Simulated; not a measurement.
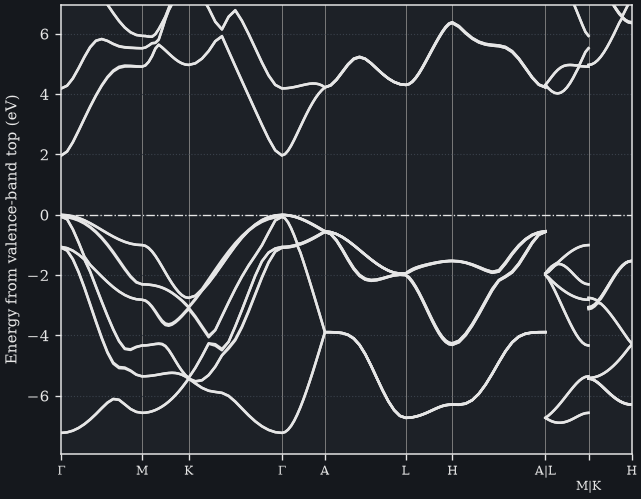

Band structure. Energies are counted from the top of the valence band.

> Which system does the plot belong to?
A. Cd₂TeSe, space group P-4m2 (No. 115), 4 atoms in the cell (a = 4.500 Å, c = 6.326 Å (tetragonal axes)); r2SCAN
B. wurtzite GaN, space group P6_3mc, 4 atoms in the cell (a = 3.180 Å, c = 5.166 Å (hexagonal axes)); LDA+SOC
C. BaTiO₃, space group Amm2, 5 atoms in the primitive cell (a = 3.99 Å, b = 4.02 Å, c = 4.02 Å, α = 89.83°, β = 90.00°, γ = 90.00°); r2SCAN

B. The bands leave a gap. The gap along this path is 1.97 eV and direct: both edges lie at Γ. The top valence band spans 2.9 eV and the lowest conduction band 4.6 eV. The direct gaps are 4.77 eV at A, 1.97 eV at Γ and 5.92 eV at M. A hexagonal (primitive) lattice: the path Γ–M–K–Γ–A–L–H–A|L–M|K–H runs through the special points of its Brillouin zone.

LDA, built-in PAW, spin-orbit coupling, no magnetisation, 7×7×4 k mesh, 420 eV cutoff, Fermi-Dirac smearing of 0.05 eV.

The PAW data sets were made with another functional. LDA, GGA and most meta-GGA functionals understate gaps. The cell is at −4 GPa in this functional.

Wall-clock times: r2SCAN band structure (2 runs, 4 to 5 atoms), 34 to 51 s each on 1 to 2 threads; LDA band structure with spin-orbit coupling (4 atoms), 46 s on 2 threads. They ran on various Arm Neoverse and Intel Xeon processors. This isn't a like-for-like benchmark. The hosts were shared with other jobs. The program was a development build.
